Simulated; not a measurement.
A periodic structure is given below.

```cif
data_structure
_symmetry_space_group_name_H-M 'P 1'
_symmetry_Int_Tables_number 1
_cell_length_a 7.5200
_cell_length_b 7.5206
_cell_length_c 10.1754
_cell_angle_alpha 89.953
_cell_angle_beta 90.067
_cell_angle_gamma 120.009
_cell_volume 498.33
loop_
_atom_site_label
_atom_site_type_symbol
_atom_site_fract_x
_atom_site_fract_y
_atom_site_fract_z
_atom_site_occupancy
In1 In 0.66699 0.33331 0.06173 1
P1 P 0.51853 0.03680 0.27964 1
In2 In 0.33366 0.66665 0.39506 1
P2 P 0.51843 0.48172 0.27947 1
P3 P 0.14857 0.85164 0.05387 1
P4 P 0.70367 0.85175 0.05366 1
P5 P 0.14847 0.29657 0.05372 1
In3 In 0.00000 0.00000 0.27161 1
P6 P 0.18519 0.37013 0.61297 1
P7 P 0.37033 0.18509 0.38700 1
In4 In 0.00032 0.99998 0.72840 1
P8 P 0.18510 0.81506 0.61280 1
P9 P 0.03700 0.51842 0.72033 1
P10 P 0.96332 0.48160 0.27969 1
P11 P 0.81524 0.18497 0.38721 1
P12 P 0.62999 0.81493 0.61302 1
P13 P 0.81513 0.62990 0.38706 1
In5 In 0.66667 0.33333 0.60495 1
P14 P 0.85176 0.14839 0.94613 1
P15 P 0.85186 0.70346 0.94630 1
P16 P 0.29665 0.14827 0.94636 1
P17 P 0.48191 0.51831 0.72054 1
P18 P 0.48180 0.96323 0.72039 1
In6 In 0.33333 0.66667 0.93828 1
```

> Say what kind of structure these coordinates give.

The stoichiometry is InP₃. Within 0.01 Å the space group is R-3m (No. 166), rhombohedral (trigonal R). In the cell are 6 In, 18 P, which makes 6 formula units. Each In atom has six P at 2.68 to 2.94 Å around it. Around each P lie two In and two P (2.68 to 2.94 Å to In, 2.22 Å to P). The bonds build a three-dimensional framework.

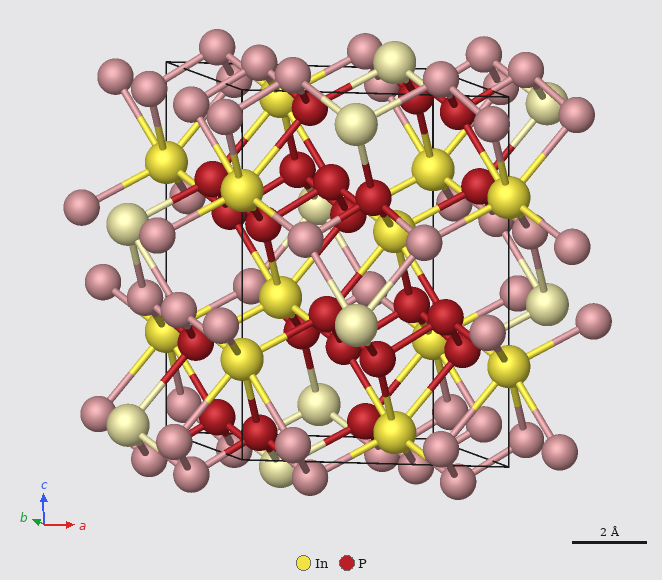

Ball-and-stick drawing of the structure, looking slightly off an axis. The edges of the drawn cell (a repeat of the simulation cell) are marked. The first bonded neighbours in the surrounding cells are also shown, in fainter colours.

Source of the structure: a structure as deposited in the Crystallography Open Database. It is drawn as it came out of a relaxation with DFT PBE, scalar-relativistic, plane waves, PAW.

The PBE cell relaxation behind this (8 atoms in its input) took 4.3 min (wall time) on one thread of Intel Xeon Platinum 8488C (Sapphire Rapids), with a peak memory of 0.77 GiB. Command: `dft run input.yaml --threads 1 --pin off --max-ram 2560MiB --backend cpu --events-out ev --progress --plain --runs-dir out`. The host was shared, and the program was a development build.
